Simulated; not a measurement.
## Band-structure calculation, with input and output: GaSe (part 2 of 2)

The same run, continued: GaSe (slab, 4 atoms in the cell); DFT PBE+D3(BJ), spin-orbit coupling, plane waves, PAW; cutoff 420 eV, 12×12×1 k-mesh, Gaussian smearing of 0.02 eV. The structure derives from a Materials Project entry.

Geometry of the input (Å; fractional positions):
```
3.7701  0.0000  0.0000
-1.8851  3.2650  0.0000
0.0000  0.0000  35.5910
Se 0.3333  0.6667  0.4325
Ga 0.6667  0.3333  0.4657
Ga 0.6667  0.3333  0.5344
Se 0.3333  0.6667  0.5676
```

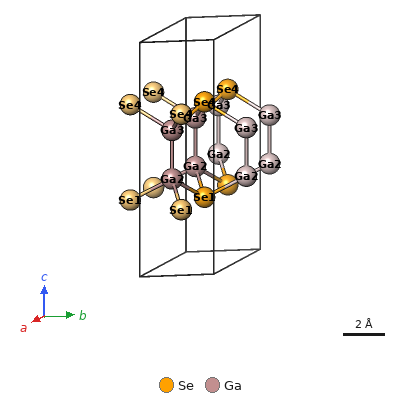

The structure (ball-and-stick view of the 2 × 1 repeat of the cell, with the vacuum cut short, seen slightly off an axis; neighbours outside the cell are drawn fainter; atoms are numbered from 1 in the order of the input).

## Output, continued
```
  k-point 0: bands = ["-53.2292", "-53.2292", "-53.2292", "-53.2292", "-53.1905", "-53.1905", "-53.1905", "-53.1905", "-52.3438", "-52.3438", "-52.3438", "-52.3438", "-52.3107", "-52.3107", "-52.3107", "-52.3107", "-52.2938", "-52.2938", "-52.2938", "-52.2938", "-20.2918", "-20.2918", "-20.2578", "-20.2578", "-20.2482", "-20.2482", "-20.2223", "-20.2223", "-19.8203", "-19.8203", "-19.8192", "-19.8192", "-19.8171", "-19.8171", "-19.7624", "-19.7624", "-19.7031", "-19.7031", "-19.6700", "-19.6700", "-19.0890", "-19.0890", "-18.8709", "-18.8709", "-11.8854", "-11.8854", "-9.1866", "-9.1866", "-6.4906", "-6.4906", "-6.4307", "-6.4307", "-6.2105", "-6.2105", "-6.0819", "-6.0819", "-5.8730", "-5.8730", "-3.7761", "-3.7761", "-2.8003", "-2.8003", "-1.0936 (-1.0936°)", "-1.0936 (-1.0936°)", "-0.9424 (-0.9424°)", "-0.9424 (-0.9424°)", "-0.4291", "-0.4291", "-0.3884", "-0.3884"]
  k-point 1: bands = ["-53.2291", "-53.2291", "-53.2291", "-53.2291", "-53.1905", "-53.1905", "-53.1905", "-53.1905", "-52.3438", "-52.3438", "-52.3438", "-52.3438", "-52.3107", "-52.3107", "-52.3107", "-52.3107", "-52.2938", "-52.2938", "-52.2937", "-52.2937", "-20.2961", "-20.2961", "-20.2604", "-20.2604", "-20.2525", "-20.2525", "-20.2227", "-20.2227", "-19.8446", "-19.8446", "-19.8223", "-19.8223", "-19.8173", "-19.8173", "-19.7609", "-19.7609", "-19.7019", "-19.7019", "-19.6622", "-19.6622", "-19.0078", "-19.0078", "-18.7981", "-18.7981", "-11.8483", "-11.8483", "-9.1936", "-9.1936", "-6.9826", "-6.9826", "-6.7839", "-6.7839", "-6.4458", "-6.4458", "-6.3112", "-6.3112", "-5.8197", "-5.8197", "-3.2988", "-3.2988", "-2.3616", "-2.3616", "-1.3551 (-1.3551°)", "-1.3551 (-1.3551°)", "-0.8808 (-0.8808°)", "-0.8808 (-0.8808°)", "-0.3828", "-0.3828", "-0.2609", "-0.2609"]
  k-point 2: bands = ["-53.2291", "-53.2291", "-53.2291", "-53.2291", "-53.1905", "-53.1905", "-53.1905", "-53.1905", "-52.3437", "-52.3437", "-52.3437", "-52.3437", "-52.3107", "-52.3107", "-52.3107", "-52.3107", "-52.2937", "-52.2937", "-52.2937", "-52.2937", "-20.3089", "-20.3089", "-20.2686", "-20.2686", "-20.2606", "-20.2606", "-20.2248", "-20.2248", "-19.8785", "-19.8785", "-19.8363", "-19.8363", "-19.8175", "-19.8175", "-19.7584", "-19.7584", "-19.7031", "-19.7031", "-19.6466", "-19.6466", "-18.7863", "-18.7863", "-18.5957", "-18.5957", "-11.7683", "-11.7683", "-9.3322", "-9.3322", "-7.9328", "-7.9328", "-7.5857", "-7.5857", "-6.7541", "-6.7541", "-6.5967", "-6.5967", "-5.8273", "-5.8273", "-2.7163", "-2.7163", "-2.4317", "-2.4317", "-1.0547 (-1.0547°)", "-1.0547 (-1.0547°)", "-0.6180 (-0.6180°)", "-0.6180 (-0.6180°)", "-0.4500", "-0.4500", "0.0115", "0.0115"]
  k-point 18: bands = ["-53.2289", "-53.2289", "-53.2288", "-53.2288", "-53.1905", "-53.1905", "-53.1905", "-53.1905", "-52.3434", "-52.3434", "-52.3433", "-52.3433", "-52.3108", "-52.3108", "-52.3107", "-52.3107", "-52.2936", "-52.2935", "-52.2935", "-52.2935", "-20.3788", "-20.3581", "-20.3304", "-20.3264", "-20.2732", "-20.2300", "-20.2273", "-20.2264", "-19.9842", "-19.8946", "-19.8824", "-19.8810", "-19.7990", "-19.7804", "-19.7483", "-19.7472", "-19.7421", "-19.6988", "-19.6137", "-19.6068", "-17.4935", "-17.4851", "-17.4106", "-17.4076", "-12.3665", "-12.3092", "-11.3701", "-11.2702", "-9.6754", "-9.5664", "-9.3014", "-9.1594", "-7.9176", "-7.8852", "-7.4364", "-7.3127", "-7.1948", "-7.1880", "-3.2430", "-3.2074", "-2.5280", "-2.4004", "-1.1494", "-1.1130", "-0.3000", "-0.2866", "0.9173", "1.0397", "2.2899", "2.3942"]
  ° read free of the cell's end (the report's vacuum.weakly_bound_levels)
--- Löwdin populations: 4 sites ---
  site symbol       q [e]
     0     Se     16.0338
     1     Ga     12.9014
     2     Ga     12.9014
     3     Se     16.0338
  spilling = 0.002236 (of n_electrons = 58.000000)
```

## File populations.tsv
```
# site	symbol	l	j	q
# orbitals = lowdin
# n_electrons = 58.000000
# spilling = 0.002236
0	Se	0_4S	0.5	1.715656
0	Se	1_4P	0.5	1.470994
0	Se	1_4P	1.5	2.847408
0	Se	2_3D	1.5	3.999867
0	Se	2_3D	2.5	5.999832
1	Ga	0_4S	0.5	1.164402
1	Ga	1_4P	0.5	0.596756
1	Ga	1_4P	1.5	1.150708
1	Ga	2_3D	1.5	3.995956
1	Ga	2_3D	2.5	5.993578
2	Ga	0_4S	0.5	1.164402
2	Ga	1_4P	0.5	0.596756
2	Ga	1_4P	1.5	1.150708
2	Ga	2_3D	1.5	3.995956
2	Ga	2_3D	2.5	5.993578
3	Se	0_4S	0.5	1.715656
3	Se	1_4P	0.5	1.470994
3	Se	1_4P	1.5	2.847408
3	Se	2_3D	1.5	3.999867
3	Se	2_3D	2.5	5.999832
```

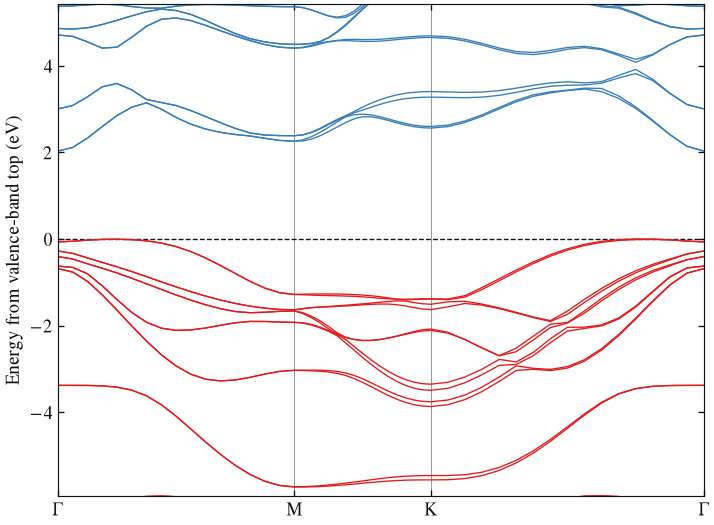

Band structure along Γ–M–K–Γ, with energies from the valence-band top. There is a gap of 2.03 eV on this path, indirect, from between K and Γ to Γ.

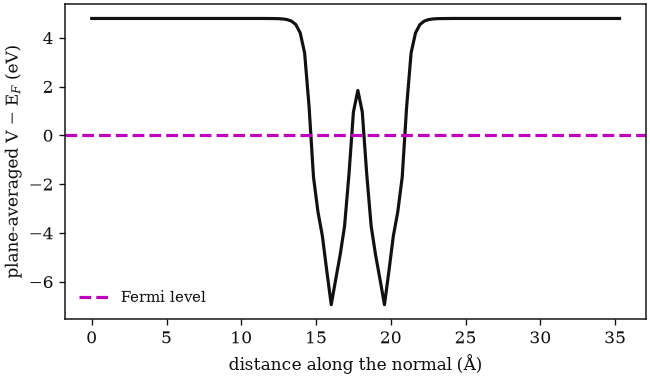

Plane average of the electrostatic potential energy of an electron across the cell, from the Fermi level. The vacuum level lies 4.79 eV above the Fermi level.

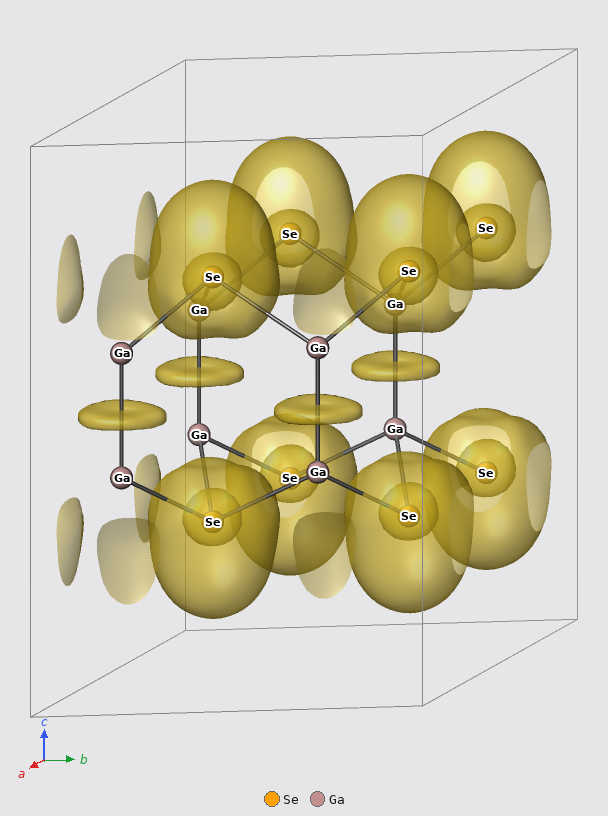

Isosurface of the ELF at 0.65 (yellow), seen slightly off an axis. Only the valence region is drawn (cores and ρ < 0.01 e/Å³ removed). Sticks mark near contacts. Counts are for one cell; the picture repeats the cell along the surface. Along the contacts the grid gives the following. Ga–Ga (2.45 Å): the ELF peaks at about 0.70 between the atoms. Ga–Se (2.48 Å): the ELF is about 0.70 at the midpoint. In a PAW calculation such maps are meaningful between the atoms, not at the nuclei.

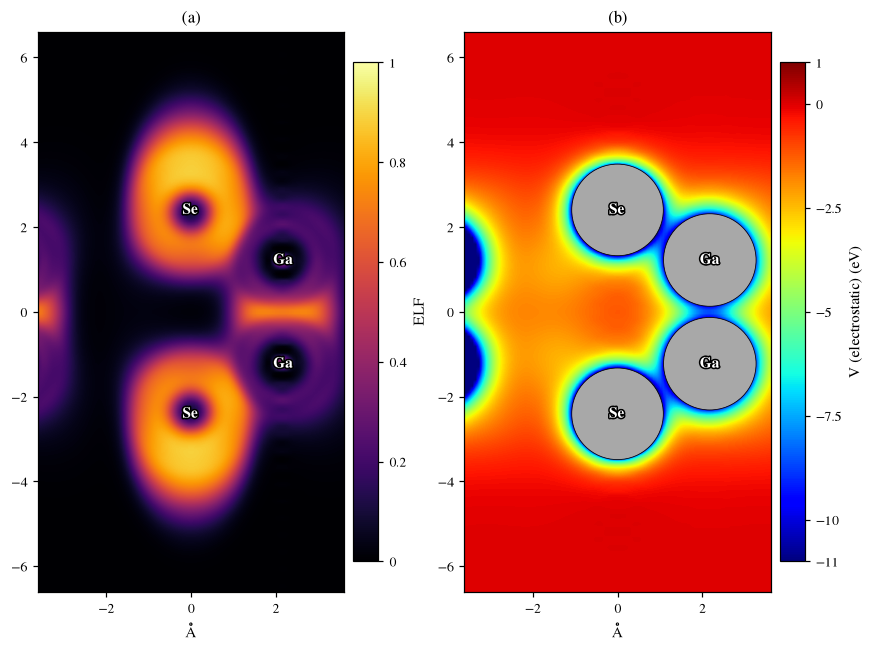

(a) ELF; (b) electrostatic potential (local pseudopotential plus Hartree) felt by an electron on the (110) plane of the calculation cell, a cut from vacuum to vacuum. Grey discs, where drawn, cover atomic cores. Ga–Ga (2.45 Å): the ELF peaks at about 0.70 between the atoms. Ga–Se (2.48 Å): the ELF is about 0.70 at the midpoint.

The PBE+D3(BJ) single point with spin-orbit coupling behind this (4 atoms in its input) took 7.4 min of wall time on 2 threads of Intel Xeon at 2.5 GHz (Skylake/Cascade Lake), with a peak memory of 2.3 GiB. The command was `dft run input.yaml --threads 2 --pin off --max-ram 5120MiB --backend cpu --events-out ev --progress --plain --runs-dir out`. The host was shared, so the time is rough. The program was a development build.
